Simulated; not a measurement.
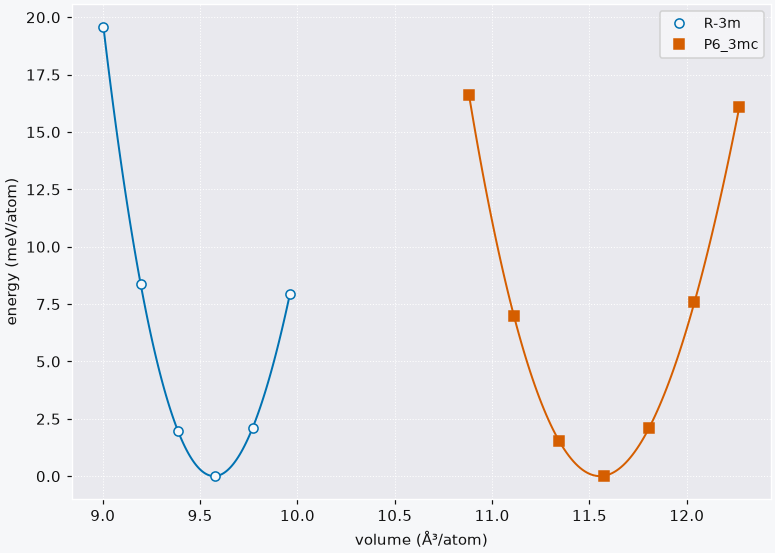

**Figure.** Energy against volume, with one curve for each structure, for CoO. Each energy curve has its own zero, so the curves don't rank the structures.

Settings that differ: R-3m: k mesh 11×11×11; P6_3mc: k mesh 10×10×5.

The fitted equilibrium volumes, smallest first, are R-3m 9.572, P6_3mc 11.554 Å³/atom. The fitted bulk moduli, smallest first, are P6_3mc 125.8, R-3m 170.2 GPa.

Method: all-electron LAPW DFT, collinear spins; energies at scaled volumes of the given cell, shape and fractions fixed, counted from the fit's minimum, third-order Birch-Murnaghan fit. Level: PBE, collinear spin.

```
       setting                                   value
   occupations                             Fermi–Dirac
smearing width                                 0.05 eV
    potentials  all electron LAPW, scalar relativistic
```

Keep in mind: the program warns: seeded moment not kept (P6_3mc); the atomic fractions, and in a volume scan the shape, are frozen while scaling, which makes layered, chain and framework solids too stiff.

Run times: of two timed runs behind this (PBE equation of state; inputs of 2 to 4 atoms), the shorter needed 3.3 min of wall time and the longer 5.2 min, on 2 to 4 threads of AMD EPYC 7R43 (Zen 3) or Intel Xeon 6975P-C (Granite Rapids). The hosts were shared, and the program was a development build.
